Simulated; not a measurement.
The structure in question:

```cif
data_structure
_symmetry_space_group_name_H-M 'P 1'
_symmetry_Int_Tables_number 1
_cell_length_a 4.9472
_cell_length_b 4.9472
_cell_length_c 6.7373
_cell_angle_alpha 90.000
_cell_angle_beta 90.000
_cell_angle_gamma 90.000
_cell_volume 164.90
loop_
_atom_site_label
_atom_site_type_symbol
_atom_site_fract_x
_atom_site_fract_y
_atom_site_fract_z
_atom_site_occupancy
In1 In 0.00000 0.00000 0.00000 1
Sb1 Sb 0.50000 0.00000 0.25000 1
In2 In 0.50000 0.50000 0.50000 1
Sb2 Sb 0.00000 0.50000 0.75000 1
```

> What does this file describe?

Chemical formula InSb. The lattice is body-centred tetragonal and the space group I-4m2 (No. 119). Content of the cell: 2 In, 2 Sb (Z = 2). Each In atom has four Sb in a tetrahedral arrangement at 2.99 Å around it. Sb is coordinated by four In in a tetrahedral arrangement at 2.99 Å. The bonds build a three-dimensional framework.

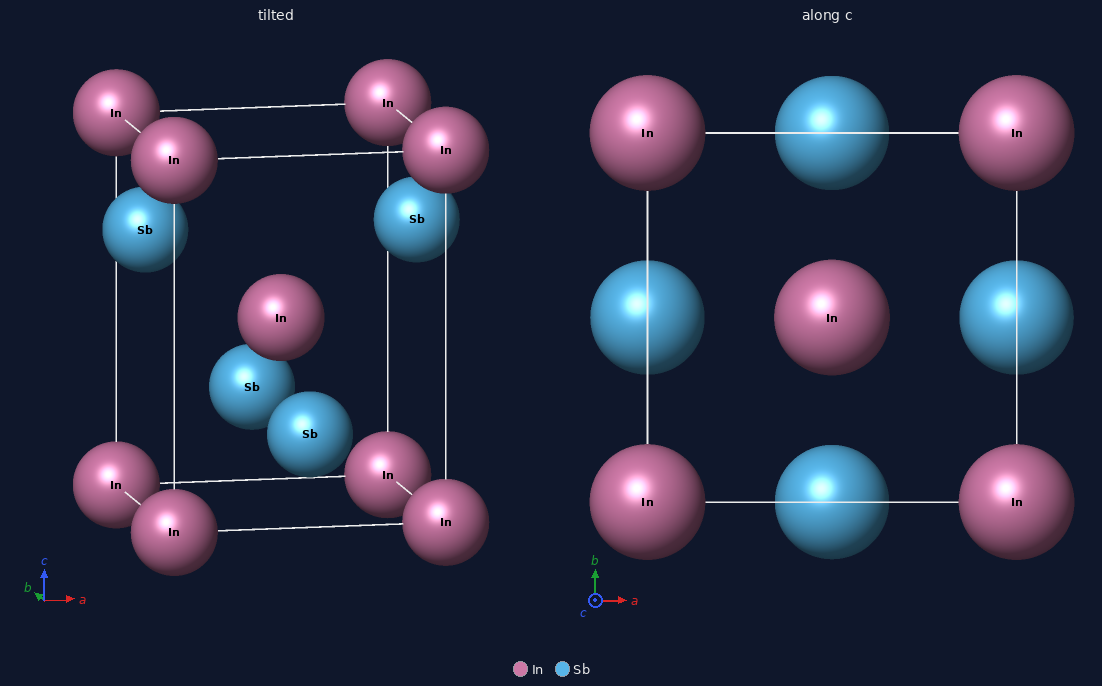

The crystal in a spheres-only representation, seen slightly off an axis and along the c axis. The frame is the conventional unit cell; atoms at its boundary are shown with their periodic copies.

The structure was taken from a structure as deposited in the Crystallography Open Database. The cell was then strained or its atoms displaced on purpose. It went into a calculation with the program.

Run time: the PBE single point behind this (2 atoms in its input) needed 24 s of wall time on one thread of Intel Xeon Platinum 8488C (Sapphire Rapids), with a peak memory of 0.57 GiB. The command was `dft run input.yaml --threads 1 --pin off --max-ram 2560MiB --backend cpu --events-out ev --progress --plain --runs-dir out`. The host was shared with other jobs. The program was a development build.
